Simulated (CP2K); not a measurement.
**Sc: 6 runs along one coordinate**

System: Sc (P-1, 1 atom in the cell).
Method: Kohn-Sham DFT of a periodic cell, PBE, GTH-PBE with UZH-TZVP basis, no spin polarisation (CP2K 2026.2).

The 6 runs differ only in the geometry, by an even scaling of the cell at fixed fractional positions. The structure derives from a Materials Project entry.

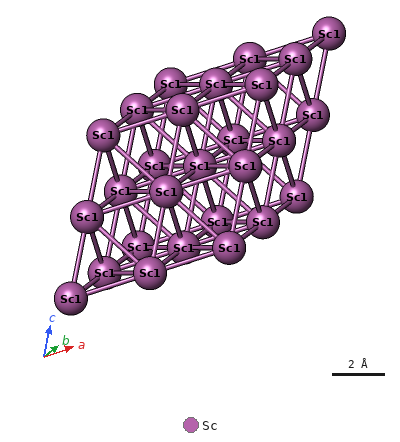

Figure 1. The structure of run 4 (ball-and-stick view of the cell of the calculation, repeated 2 × 2 × 2, seen slightly off an axis; atoms are numbered from 1 in the order of the input).

### Input of run 4
```
&GLOBAL
  PROJECT sc_eos
  RUN_TYPE ENERGY_FORCE
  PRINT_LEVEL LOW
&END GLOBAL
&FORCE_EVAL
  METHOD QS
  STRESS_TENSOR ANALYTICAL
  &DFT
    BASIS_SET_FILE_NAME BASIS_MOLOPT_UZH
    POTENTIAL_FILE_NAME POTENTIAL_UZH
    WFN_RESTART_FILE_NAME previous-RESTART.kp
    &MGRID
      CUTOFF 450
      REL_CUTOFF 60
      NGRIDS 4
    &END MGRID
    &QS
      METHOD GPW
      EPS_DEFAULT 1.0E-10
    &END QS
    &KPOINTS
      SCHEME MONKHORST-PACK 10 10 10
      GAMMA_CENTERED T
      SYMMETRY T
      SYMMETRY_BACKEND SPGLIB
    &END KPOINTS
    &SCF
      SCF_GUESS RESTART
      EPS_SCF 1.0E-6
      MAX_SCF 100
      ADDED_MOS 11
      CHOLESKY OFF
      EPS_EIGVAL 1.0E-7
      &DIAGONALIZATION ON
        ALGORITHM STANDARD
      &END DIAGONALIZATION
      &MIXING ON
        METHOD BROYDEN_MIXING
        ALPHA 0.4
        BETA 1.5
        NBUFFER 8
      &END MIXING
      &SMEAR ON
        METHOD FERMI_DIRAC
        ELECTRONIC_TEMPERATURE [K] 580.226
      &END SMEAR
    &END SCF
    &XC
      &XC_FUNCTIONAL PBE
      &END XC_FUNCTIONAL
    &END XC
    &PRINT
      &KPOINTS ON
      &END KPOINTS
      &MULLIKEN ON
      &END MULLIKEN
      &MO ON
        ENERGIES T
        OCCUPATION_NUMBERS T
        &EACH
          QS_SCF 0
        &END EACH
        ADD_LAST NUMERIC
      &END MO
    &END PRINT
  &END DFT
  &SUBSYS
    &CELL
      ABC 3.2231673444 3.2377380205 3.2476541389
      ALPHA_BETA_GAMMA 61.4361916018 61.3069925275 62.1596198896
      PERIODIC XYZ
    &END CELL
    &COORD
      Sc  0.0000000000 0.0000000000 0.0000000000
    &END COORD
    &KIND Sc
      BASIS_SET TZVP-MOLOPT-PBE-GTH-q11
      POTENTIAL GTH-PBE-q11
    &END KIND
    &PRINT
      &ATOMIC_COORDINATES ON
      &END ATOMIC_COORDINATES
      &CELL ON
      &END CELL
    &END PRINT
  &END SUBSYS
  &PRINT
    &FORCES ON
    &END FORCES
    &STRESS_TENSOR ON
    &END STRESS_TENSOR
  &END PRINT
&END FORCE_EVAL
```

Command:
```bash
OMP_NUM_THREADS=1 cp2k.psmp -i sc_eos.inp -o sc_eos.out
```

Run 3 has the same physical settings and fractional positions; its lattice vectors (Å) are:
```
   3.180471    0.000000    0.000000
   1.492026    2.825052    0.000000
   1.538597    0.920229    2.656233
```

### Results, with one run withheld

```csv
run,volume per atom (Å³),"free energy per atom, from the lowest run given (meV)",pressure (GPa)
1,22.892,21.83,4.22
2,23.379,11.00,2.92
3,23.866,?,?
4,24.840,0.00,−0.38
5,25.327,2.58,−1.31
6,25.815,7.90,−2.18
```

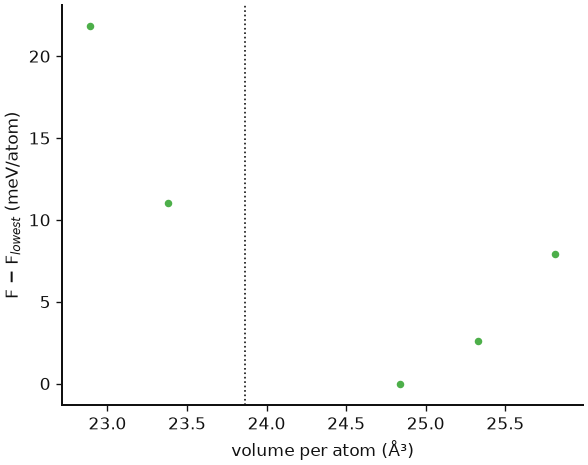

Figure 2. Free energy per atom of the runs given; the dotted line marks run 3.

Estimate the energy of run 3 from the others.

A cubic polynomial in V^(−2/3) (the Birch–Murnaghan form), fitted to the 5 runs given, misses them by under 0.01 meV per atom. With x = V^(−2/3) − 0.11885 Å⁻², it reads F = 0.17821 + 1000.2 x + 6.2448e+05 x² − 2.3161e+06 x³ (meV per atom). At run 3 it gives 3.95 meV per atom, and the run itself gives 3.95. The slope of the fit gives a pressure −dF/dV of 1.73 GPa there, and the run prints 1.73 GPa. The fit has its minimum at 24.654 Å³ per atom, where V d²F/dV² gives 50.7 GPa. Cell shape and fractional positions are held, so this is the stiffness under even scaling; the relaxed bulk modulus wasn't computed.

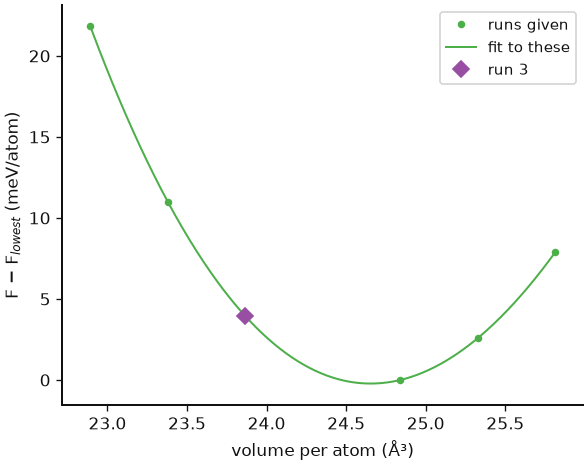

Figure 3. The fit and the withheld run.

### Some lines of the output (run 3)
```
[...]
 CELL| Volume [angstrom^3]:                                            23.866246
 CELL_REF| Volume [angstrom^3]:                                        23.866246
                        Smear method:                                FERMI_DIRAC
  Step     Update method      Time    Convergence         Total energy    Change
  Fermi energy:                                                 0.29235939450259
  Total energy:                                               -46.63952273876747
  Total energy (extrapolated to T->0):                        -46.63920433265901
 MO| E(Fermi):            0.292359 a.u.          7.955504 eV
```

Cost: 6 timed runs behind this (PBE single point) needed 86 s to 1.8 min of wall time each (median 93 s), on one thread of Arm Neoverse V1. The hosts were shared with other jobs, which can slow a run.
